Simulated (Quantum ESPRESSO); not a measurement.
# Electronic-structure run, with input and output: CO₂ (part 1 of 3)

The run: band-structure run of CO₂ (I-42d, 6 atoms in the cell). Method and program: Kohn-Sham DFT of a periodic cell, PBE, SSSP 1.3 efficiency PBE, no spin polarisation (Quantum ESPRESSO 7.5).

The structure derives from a Materials Project entry.

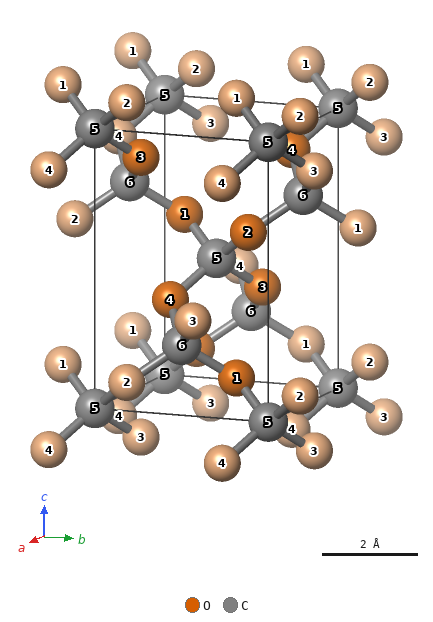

Figure 1. The input geometry (ball-and-stick view of the cell 2 times as large as that of the calculation, set on its symmetry axes, seen slightly off an axis; neighbours outside the cell are drawn fainter; atoms are numbered from 1 in the order of the input).

**Key numbers**

```csv
quantity,value
outcome,converged
space group (tolerance 0.01 Å),I-42d (122)
electrons treated,32
free energy,−2766.7709 eV
Fermi energy of the self-consistent step,10.529 eV
gap on the k-point mesh,7.69 eV
gap on the band path,7.69 eV
pressure,−0.23 GPa
largest force (length of the vector),0.009 eV/Å
hardware,"2 threads of Intel Xeon (Granite Rapids), 32 GiB of memory available, shared host"
wall time,36 s (CPU time 71 s)
peak memory,0.24 GiB
```

**Remarks**

Notes on the run: SCF correction compared to forces is large.

**The input**
```
&CONTROL
  calculation = 'scf'
  prefix = 'pwscf'
  outdir = './tmp'
  pseudo_dir = './pseudo'
  tprnfor = .true.
  tstress = .true.
  disk_io = 'low'
/
&SYSTEM
  ibrav = 0
  celldm(1) = 8
  nat = 6
  ntyp = 2
  ecutwfc = 55
  ecutrho = 440
  nbnd = 24
  occupations = 'smearing'
  smearing = 'fd'
  degauss = 0.00367493
/
&ELECTRONS
  conv_thr = 1.2d-09
  electron_maxstep = 120
  mixing_beta = 0.5
/
ATOMIC_SPECIES
O     15.9990 O.pbe-n-kjpaw_psl.0.1.UPF
C     12.0110 C.pbe-n-kjpaw_psl.1.0.0.UPF
CELL_PARAMETERS alat
 -0.4664616501130   0.4664616501130   0.7119680179672
  0.4664616501130  -0.4664616501130   0.7119680179672
  0.4664616501130   0.4664616501130  -0.7119680179672
ATOMIC_POSITIONS crystal
O      0.8750000000    0.9597980000    0.5847980000
O      0.3750000000    0.2902020000    0.4152020000
O      0.0402020000    0.6250000000    0.9152020000
O      0.7097980000    0.1250000000    0.0847980000
C      0.0000000000    0.0000000000    0.0000000000
C      0.7500000000    0.2500000000    0.5000000000
K_POINTS automatic
9 9 9 0 0 0
```

**File bands.in**
```
&CONTROL
  calculation = 'bands'
  prefix = 'pwscf'
  outdir = './tmp'
  pseudo_dir = './pseudo'
  disk_io = 'low'
  verbosity = 'high'
/
&SYSTEM
  ibrav = 0
  celldm(1) = 8
  nat = 6
  ntyp = 2
  ecutwfc = 55
  ecutrho = 440
  nbnd = 24
  occupations = 'smearing'
  smearing = 'fd'
  degauss = 0.00367493
/
&ELECTRONS
  conv_thr = 1d-08
  electron_maxstep = 120
  mixing_beta = 0.5
  diago_full_acc = .true.
  startingwfc = 'random'
/
ATOMIC_SPECIES
O     15.9990 O.pbe-n-kjpaw_psl.0.1.UPF
C     12.0110 C.pbe-n-kjpaw_psl.1.0.0.UPF
CELL_PARAMETERS alat
 -0.4664616501130   0.4664616501130   0.7119680179672
  0.4664616501130  -0.4664616501130   0.7119680179672
  0.4664616501130   0.4664616501130  -0.7119680179672
ATOMIC_POSITIONS crystal
O      0.8750000000    0.9597980000    0.5847980000
O      0.3750000000    0.2902020000    0.4152020000
O      0.0402020000    0.6250000000    0.9152020000
O      0.7097980000    0.1250000000    0.0847980000
C      0.0000000000    0.0000000000    0.0000000000
C      0.7500000000    0.2500000000    0.5000000000
K_POINTS crystal
60
 0.0000000000  0.0000000000  0.0000000000 1
 0.0714285714 -0.0714285714  0.0000000000 1
 0.1428571429 -0.1428571429  0.0000000000 1
 0.2142857143 -0.2142857143  0.0000000000 1
 0.2857142857 -0.2857142857  0.0000000000 1
 0.3571428571 -0.3571428571  0.0000000000 1
 0.4285714286 -0.4285714286  0.0000000000 1
 0.5000000000 -0.5000000000  0.0000000000 1
 0.5000000000 -0.5000000000  0.0715417678 1
 0.5000000000 -0.5000000000  0.1430835357 1
 0.5000000000 -0.5000000000  0.2146253035 1
 0.4524375506 -0.4524375506  0.2621877529 1
 0.4048751012 -0.4048751012  0.3097502023 1
 0.3573126517 -0.3573126517  0.3573126517 1
 0.3126485703 -0.3126485703  0.3126485703 1
 0.2679844888 -0.2679844888  0.2679844888 1
 0.2233204073 -0.2233204073  0.2233204073 1
 0.1786563259 -0.1786563259  0.1786563259 1
 0.1339922444 -0.1339922444  0.1339922444 1
 0.0893281629 -0.0893281629  0.0893281629 1
 0.0446640815 -0.0446640815  0.0446640815 1
 0.0000000000  0.0000000000  0.0000000000 1
 0.0714285714  0.0714285714 -0.0714285714 1
 0.1428571429  0.1428571429 -0.1428571429 1
 0.2142857143  0.2142857143 -0.2142857143 1
 0.2857142857  0.2857142857 -0.2857142857 1
 0.3571428571  0.3571428571 -0.3571428571 1
 0.4285714286  0.4285714286 -0.4285714286 1
 0.5000000000  0.5000000000 -0.5000000000 1
 0.5475624494  0.4524375506 -0.4524375506 1
 0.5951248988  0.4048751012 -0.4048751012 1
 0.6426873483  0.3573126517 -0.3573126517 1
 0.6070155112  0.2679844888 -0.2679844888 1
 0.5713436741  0.1786563259 -0.1786563259 1
 0.5356718371  0.0893281629 -0.0893281629 1
 0.5000000000  0.0000000000  0.0000000000 1
 0.5416666667 -0.0416666667 -0.0416666667 1
 0.5833333333 -0.0833333333 -0.0833333333 1
 0.6250000000 -0.1250000000 -0.1250000000 1
 0.6666666667 -0.1666666667 -0.1666666667 1
 0.7083333333 -0.2083333333 -0.2083333333 1
 0.7500000000 -0.2500000000 -0.2500000000 1
 0.7558957828 -0.1725624494 -0.2916666667 1
 0.7617915655 -0.0951248988 -0.3333333333 1
 0.7676873483 -0.0176873483 -0.3750000000 1
 0.7735831310  0.0597502023 -0.4166666667 1
 0.7794789138  0.1371877529 -0.4583333333 1
 0.7853746965  0.2146253035 -0.5000000000 1
 0.7378122471  0.2621877529 -0.5000000000 1
 0.6902497977  0.3097502023 -0.5000000000 1
 0.6426873483  0.3573126517 -0.5000000000 1
 0.5951248988  0.4048751012 -0.5000000000 1
 0.5475624494  0.4524375506 -0.5000000000 1
 0.5000000000  0.5000000000 -0.5000000000 1
 0.5000000000 -0.5000000000  0.0000000000 1
 0.5500000000 -0.4500000000 -0.0500000000 1
 0.6000000000 -0.4000000000 -0.1000000000 1
 0.6500000000 -0.3500000000 -0.1500000000 1
 0.7000000000 -0.3000000000 -0.2000000000 1
 0.7500000000 -0.2500000000 -0.2500000000 1
```

Launched with:
```bash
OMP_NUM_THREADS=1 mpirun -n 2 pw.x -nk 2 -in pw.in > pw.out
OMP_NUM_THREADS=1 mpirun -n 2 pw.x -nk 2 -in bands.in > bands.out
```

**Log**
```
This program is part of the open-source Quantum ESPRESSO suite
     for quantum simulation of materials; please cite
         "P. Giannozzi et al., J. Phys.:Condens. Matter 21 395502 (2009);
         "P. Giannozzi et al., J. Phys.:Condens. Matter 29 465901 (2017);
         "P. Giannozzi et al., J. Chem. Phys. 152 154105 (2020);
          URL
     in publications or presentations arising from this work. More details at

     file O.pbe-n-kjpaw_psl.0.1.UPF: wavefunction(s)  2P renormalized
     file C.pbe-n-kjpaw_psl.1.0.0.UPF: wavefunction(s)  2S 2P renormalized
     Message from routine setup:
     using ibrav=0 with symmetry is DISCOURAGED, use correct ibrav instead

     K-points division:     npool     =       2
     Subspace diagonalization in iterative solution of the eigenvalue problem:
     a serial algorithm will be used

     G-vector sticks info
     --------------------
     sticks:   dense  smooth     PW     G-vecs:    dense   smooth      PW
     Sum        2089    1055    319                49379    17515    2959

     Using Slab Decomposition

     bravais-lattice index     =            0
     lattice parameter (alat)  =       8.0000  a.u.
     unit-cell volume          =     317.2651 (a.u.)^3
     number of atoms/cell      =            6
     number of atomic types    =            2
     number of electrons       =        32.00
     number of Kohn-Sham states=           24
     kinetic-energy cutoff     =      55.0000  Ry
     charge density cutoff     =     440.0000  Ry
     scf convergence threshold =      1.2E-09
     mixing beta               =       0.5000
     number of iterations used =            8  plain     mixing
     Exchange-correlation= SLA  PW   PBX  PBC
                           (   1   4   3   4   0   0   0)

     celldm(1)=   8.000000  celldm(2)=   0.000000  celldm(3)=   0.000000
     celldm(4)=   0.000000  celldm(5)=   0.000000  celldm(6)=   0.000000

     crystal axes: (cart. coord. in units of alat)
               a(1) = (  -0.466462   0.466462   0.711968 )
               a(2) = (   0.466462  -0.466462   0.711968 )
               a(3) = (   0.466462   0.466462  -0.711968 )

     reciprocal axes: (cart. coord. in units 2 pi/alat)
               b(1) = (  0.000000  1.071899  0.702279 )
               b(2) = (  1.071899  0.000000  0.702279 )
               b(3) = (  1.071899  1.071899  0.000000 )

     PseudoPot. # 1 for O  read from file:
     O.pbe-n-kjpaw_psl.0.1.UPF
     Pseudo is Projector augmented-wave + core cor, Zval =  6.0
     Generated using "atomic" code by A. Dal Corso  v.5.0.99 svn rev. 10869
     Shape of augmentation charge: BESSEL
     Using radial grid of 1095 points,  4 beta functions with:
                l(1) =   0
                l(2) =   0
                l(3) =   1
                l(4) =   1
     Q(r) pseudized with 0 coefficients

     PseudoPot. # 2 for C  read from file:
     C.pbe-n-kjpaw_psl.1.0.0.UPF
     Pseudo is Projector augmented-wave + core cor, Zval =  4.0
     Generated using "atomic" code by A. Dal Corso  v.5.1
     Shape of augmentation charge: PSQ
     Using radial grid of 1073 points,  4 beta functions with:
                l(1) =   0
                l(2) =   0
                l(3) =   1
                l(4) =   1
     Q(r) pseudized with 0 coefficients

     atomic species   valence    mass     pseudopotential
     O                 6.00    15.99900     O ( 1.00)
     C                 4.00    12.01100     C ( 1.00)

      8 Sym. Ops. (no inversion) found ( 4 have fractional translation)

   Cartesian axes

     site n.     atom                  positions (alat units)
         1        O      tau(   1) = (   0.3123409   0.2332308   0.8899600  )
         2        O      tau(   2) = (   0.1541208   0.2332308   0.1779920  )
         3        O      tau(   3) = (   0.6996925   0.1541208  -0.1779920  )
         4        O      tau(   4) = (  -0.2332308   0.3123409   0.5339760  )
         5        C      tau(   5) = (   0.0000000   0.0000000   0.0000000  )
         6        C      tau(   6) = (   0.0000000   0.4664617   0.3559840  )

     number of k points=    75  Fermi-Dirac smearing, width (Ry)=  0.0037
                       cart. coord. in units 2pi/alat
        k(    1) = (   0.0000000   0.0000000   0.0000000), wk =   0.0027435
        k(    2) = (   0.1190999   0.1190999   0.0000000), wk =   0.0109739
        k(    3) = (   0.2381999   0.2381999   0.0000000), wk =   0.0109739
        k(    4) = (   0.3572998   0.3572998   0.0000000), wk =   0.0109739
        k(    5) = (   0.4763998   0.4763998   0.0000000), wk =   0.0109739
        k(    6) = (   0.1190999   0.0000000   0.0780310), wk =   0.0219479
        k(    7) = (   0.2381999   0.1190999   0.0780310), wk =   0.0438957
        k(    8) = (   0.3572998   0.2381999   0.0780310), wk =   0.0438957
        k(    9) = (   0.4763998   0.3572998   0.0780310), wk =   0.0438957
        k(   10) = (   0.5954997   0.4763998   0.0780310), wk =   0.0219479
        k(   11) = (   0.2381999   0.0000000   0.1560619), wk =   0.0219479
        k(   12) = (   0.3572998   0.1190999   0.1560619), wk =   0.0438957
        k(   13) = (   0.4763998   0.2381999   0.1560619), wk =   0.0438957
        k(   14) = (   0.5954997   0.3572998   0.1560619), wk =   0.0438957
        k(   15) = (   0.1190999  -0.1190999   0.1560619), wk =   0.0219479
        k(   16) = (   0.3572998   0.0000000   0.2340929), wk =   0.0219479
        k(   17) = (   0.4763998   0.1190999   0.2340929), wk =   0.0438957
        k(   18) = (   0.5954997   0.2381999   0.2340929), wk =   0.0438957
        k(   19) = (   0.7145997   0.3572998   0.2340929), wk =   0.0219479
        k(   20) = (   0.1190999  -0.2381999   0.2340929), wk =   0.0438957
        k(   21) = (   0.4763998   0.0000000   0.3121239), wk =   0.0219479
        k(   22) = (   0.5954997   0.1190999   0.3121239), wk =   0.0438957
        k(   23) = (   0.7145997   0.2381999   0.3121239), wk =   0.0438957
        k(   24) = (   0.1190999  -0.3572998   0.3121239), wk =   0.0438957
        k(   25) = (   0.2381999  -0.2381999   0.3121239), wk =   0.0219479
        k(   26) = (   0.2381999   0.2381999   0.1560619), wk =   0.0219479
        k(   27) = (   0.3572998   0.3572998   0.1560619), wk =   0.0219479
        k(   28) = (   0.4763998   0.4763998   0.1560619), wk =   0.0219479
        k(   29) = (  -0.0000000  -0.0000000   0.1560619), wk =   0.0054870
        k(   30) = (   0.3572998   0.2381999   0.2340929), wk =   0.0438957
        k(   31) = (   0.4763998   0.3572998   0.2340929), wk =   0.0438957
        k(   32) = (   0.5954997   0.4763998   0.2340929), wk =   0.0219479
        k(   33) = (   0.0000000  -0.1190999   0.2340929), wk =   0.0219479
        k(   34) = (   0.4763998   0.2381999   0.3121239), wk =   0.0438957
        k(   35) = (   0.5954997   0.3572998   0.3121239), wk =   0.0438957
        k(   36) = (  -0.0000000  -0.2381999   0.3121239), wk =   0.0219479
        k(   37) = (   0.1190999  -0.1190999   0.3121239), wk =   0.0219479
        k(   38) = (   0.7145997   0.3572998   0.3901549), wk =   0.0219479
        k(   39) = (   0.0000000  -0.3572998   0.3901549), wk =   0.0219479
        k(   40) = (   0.1190999  -0.2381999   0.3901549), wk =   0.0438957
        k(   41) = (  -0.0000000   0.5954997  -0.2340929), wk =   0.0219479
        k(   42) = (  -0.9527995  -0.3572998  -0.2340929), wk =   0.0438957
        k(   43) = (  -0.8336996  -0.2381999  -0.2340929), wk =   0.0219479
        k(   44) = (  -0.0000000   0.4763998  -0.1560619), wk =   0.0219479
        k(   45) = (   0.1190999   0.5954997  -0.1560619), wk =   0.0438957
        k(   46) = (  -0.8336996  -0.3572998  -0.1560619), wk =   0.0438957
        k(   47) = (  -0.0000000   0.3572998  -0.0780310), wk =   0.0219479
        k(   48) = (   0.1190999   0.4763998  -0.0780310), wk =   0.0438957
        k(   49) = (   0.2381999   0.5954997  -0.0780310), wk =   0.0438957
        k(   50) = (  -0.7145997  -0.3572998  -0.0780310), wk =   0.0219479
        k(   51) = (  -0.0000000   0.2381999  -0.0000000), wk =   0.0109739
        k(   52) = (   0.1190999   0.3572998  -0.0000000), wk =   0.0219479
        k(   53) = (   0.2381999   0.4763998  -0.0000000), wk =   0.0219479
        k(   54) = (   0.3572998   0.5954997  -0.0000000), wk =   0.0219479
        k(   55) = (   0.4763998   0.4763998   0.3121239), wk =   0.0219479
        k(   56) = (   0.0000000   0.0000000   0.3121239), wk =   0.0054870
        k(   57) = (  -0.0000000  -0.1190999   0.3901549), wk =   0.0219479
        k(   58) = (   0.0000000  -0.2381999   0.4681858), wk =   0.0219479
        k(   59) = (   0.1190999  -0.1190999   0.4681858), wk =   0.0219479
        k(   60) = (  -0.0000000   0.7145997  -0.1560619), wk =   0.0219479
        k(   61) = (  -0.9527995  -0.2381999  -0.1560619), wk =   0.0438957
        k(   62) = (  -0.0000000   0.5954997  -0.0780310), wk =   0.0219479
        k(   63) = (   0.1190999   0.7145997  -0.0780310), wk =   0.0438957
        k(   64) = (  -0.8336996  -0.2381999  -0.0780310), wk =   0.0219479
        k(   65) = (  -0.0000000   0.4763998  -0.0000000), wk =   0.0109739
        k(   66) = (   0.1190999   0.5954997  -0.0000000), wk =   0.0219479
        k(   67) = (   0.2381999   0.7145997  -0.0000000), wk =   0.0219479
        k(   68) = (  -0.0000000  -0.0000000   0.4681858), wk =   0.0054870
        k(   69) = (   0.0000000  -0.1190999   0.5462168), wk =   0.0219479
        k(   70) = (  -0.0000000   0.8336996  -0.0780310), wk =   0.0219479
        k(   71) = (  -0.9527995  -0.1190999  -0.0780310), wk =   0.0219479
        k(   72) = (  -0.0000000   0.7145997  -0.0000000), wk =   0.0109739
        k(   73) = (   0.1190999   0.8336996  -0.0000000), wk =   0.0219479
        k(   74) = (   0.0000000   0.0000000   0.6242478), wk =   0.0054870
        k(   75) = (  -0.0000000   0.9527995  -0.0000000), wk =   0.0109739

     Dense  grid:    49379 G-vectors     FFT dimensions: (  60,  60,  54)

     Smooth grid:    17515 G-vectors     FFT dimensions: (  40,  40,  40)

     Check: negative core charge=   -0.000002

     Initial potential from superposition of free atoms

     starting charge      31.9999, renormalised to      32.0000
     Starting wfcs are   24 randomized atomic wfcs
     Checking if some PAW data can be deallocated...

     Self-consistent Calculation

     iteration #  1     ecut=    55.00 Ry     beta= 0.50
     Davidson diagonalization with overlap
     ethr =  1.00E-02,  avg # of iterations =  3.6

     total energy              =    -203.14474994 Ry
     estimated scf accuracy    <       0.71357061 Ry

     iteration #  2     ecut=    55.00 Ry     beta= 0.50
     Davidson diagonalization with overlap
     ethr =  2.23E-03,  avg # of iterations =  2.1

     total energy              =    -203.33802727 Ry
     estimated scf accuracy    <       0.10686498 Ry

     iteration #  3     ecut=    55.00 Ry     beta= 0.50
     Davidson diagonalization with overlap
     ethr =  3.34E-04,  avg # of iterations =  3.1

     total energy              =    -203.35346402 Ry
     estimated scf accuracy    <       0.00863123 Ry

     iteration #  4     ecut=    55.00 Ry     beta= 0.50
     Davidson diagonalization with overlap
     ethr =  2.70E-05,  avg # of iterations =  5.4

     total energy              =    -203.35382277 Ry
     estimated scf accuracy    <       0.00048672 Ry

     iteration #  5     ecut=    55.00 Ry     beta= 0.50
     Davidson diagonalization with overlap
     ethr =  1.52E-06,  avg # of iterations =  3.9

     total energy              =    -203.35390733 Ry
     estimated scf accuracy    <       0.00002380 Ry

     iteration #  6     ecut=    55.00 Ry     beta= 0.50
     Davidson diagonalization with overlap
     ethr =  7.44E-08,  avg # of iterations =  2.0

     total energy              =    -203.35391280 Ry
     estimated scf accuracy    <       0.00000026 Ry

     iteration #  7     ecut=    55.00 Ry     beta= 0.50
     Davidson diagonalization with overlap
     ethr =  8.01E-10,  avg # of iterations =  2.7

     total energy              =    -203.35391290 Ry
     estimated scf accuracy    <       0.00000004 Ry

     iteration #  8     ecut=    55.00 Ry     beta= 0.50
     Davidson diagonalization with overlap
     ethr =  1.25E-10,  avg # of iterations =  2.0

     total energy              =    -203.35391291 Ry
     estimated scf accuracy    <       0.00000001 Ry

     iteration #  9     ecut=    55.00 Ry     beta= 0.50
     Davidson diagonalization with overlap
     ethr =  4.55E-11,  avg # of iterations =  2.0

     End of self-consistent calculation

          k = 0.0000 0.0000 0.0000 (  2221 PWs)   bands (ev):

   -18.9307 -13.8782 -13.8782 -13.2633  -9.5452  -4.5820  -4.5820  -3.3387
     0.5625   1.3621   2.5589   3.8134   3.8134   4.1397   4.1397   4.5395
    12.6829  14.0766  14.1716  14.1716  17.2679  17.5575  18.4181  20.0161

          k = 0.1191 0.1191 0.0000 (  2179 PWs)   bands (ev):

   -18.8228 -14.1739 -13.9049 -13.3237  -9.2459  -4.7511  -4.4248  -3.1951
     0.4346   1.5670   2.6453   3.6373   3.9062   3.9649   4.0695   4.4285
    12.7860  14.1360  14.3183  14.3735  17.2403  17.5034  18.3046  19.9834

          k = 0.2382 0.2382 0.0000 (  2175 PWs)   bands (ev):

   -18.5057 -14.8653 -13.9648 -13.4948  -8.5323  -5.1351  -4.0017  -2.8961
     0.1507   2.0117   2.7773   2.8511   3.8456   3.8794   4.1775   4.3738
    12.9772  14.0870  14.7858  14.7992  17.0892  17.7539  17.8977  19.7027

          k = 0.3573 0.3573 0.0000 (  2184 PWs)   bands (ev):

   -17.9984 -15.7014 -14.0102 -13.7091  -7.6779  -5.6094  -3.4504  -2.6584
    -0.0184   1.7620   2.2293   2.8484   3.9065   3.9082   4.4505   4.4905
    13.2385  14.0073  14.8704  15.2566  16.7841  17.2895  18.6296  19.1545

          k = 0.4764 0.4764 0.0000 (  2194 PWs)   bands (ev):

   -17.3321 -16.5486 -13.9938 -13.8906  -6.8586  -6.1682  -2.9595  -2.6689
     0.2001   0.8500   2.2563   2.5143   4.2227   4.3077   4.4745   4.5482
    13.6224  13.9216  14.8084  15.0541  16.6273  16.8462  19.3377  19.6221

          k = 0.1191 0.0000 0.0780 (  2190 PWs)   bands (ev):

   -18.8513 -14.0618 -13.8988 -13.3723  -9.2841  -4.5737  -4.5384  -3.2954
     0.5251   1.4942   2.5619   3.6481   3.8068   4.0303   4.1750   4.4461
    12.8062  14.1291  14.1852  14.3749  17.0818  17.6895  18.3530  19.9530

          k = 0.2382 0.1191 0.0780 (  2177 PWs)   bands (ev):

   -18.6415 -14.5899 -13.9465 -13.4380  -8.7980  -4.8578  -4.2500  -3.0555
     0.3289   1.8210   2.7088   3.0621   3.7236   4.0429   4.1970   4.3625
    12.9215  14.1082  14.4982  14.7529  17.0627  17.6715  18.1847  19.8481

          k = 0.3573 0.2382 0.0780 (  2172 PWs)   bands (ev):

   -18.2354 -15.3419 -14.0066 -13.6145  -8.0395  -5.2915  -3.7490  -2.7812
     0.0971   1.8868   2.4478   2.8500   3.6653   3.9803   4.2733   4.5182
    13.0871  14.0549  14.8617  15.1058  16.9049  17.6730  18.2382  19.4451

          k = 0.4764 0.3573 0.0780 (  2189 PWs)   bands (ev):
```
